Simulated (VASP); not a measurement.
A structure file:

```
Mg O
1.0
     3.27678    0.00000    0.00000
    -1.63839    2.83777    0.00000
     0.00000    0.00000    3.93629
Mg O
2 2
Cartesian
  1.6384 0.9459 2.9522
  0.0000 1.8918 0.9841
  1.6384 0.9459 0.9841
  0.0000 1.8918 2.9522
```

Question: Work out the structure from the coordinates.

Answer: The formula is MgO. The atoms follow space group P6_3/mmc (No. 194); the Bravais lattice is primitive hexagonal. Cell content 2 Mg, 2 O; Z = 2. Mg is linked to five O in a trigonal bipyramidal arrangement at 1.89 to 1.97 Å. Each O has five Mg in a trigonal bipyramidal arrangement at 1.89 to 1.97 Å. The bonds build a three-dimensional framework.

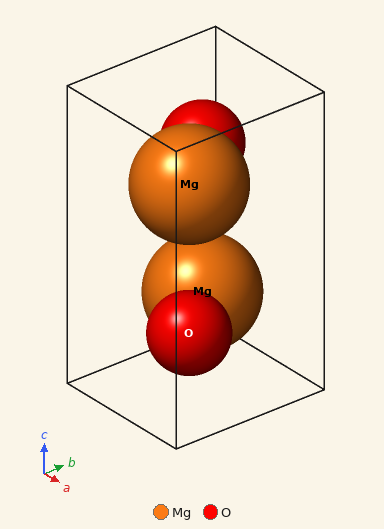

Spheres-only drawing of the structure, looking slightly off an axis. The box is the conventional unit cell; atoms on or close to its faces, edges and corners are drawn wherever they repeat.

The model was built from a structure listed in the Materials Project. The cell was then strained or its atoms displaced on purpose. It was run through VASP as a DFT input.

At this level of theory the cell isn't at rest (compressed, at 37 GPa), so its distances can differ from those at equilibrium, the more so the softer the solid.

Timing: the r2SCAN single point behind this (4 atoms in its input) took 78 s of wall time on one MPI rank of Intel Xeon Platinum 8488C. Launch command: `mpirun -np 1 vasp_std`. The host was shared with other jobs.
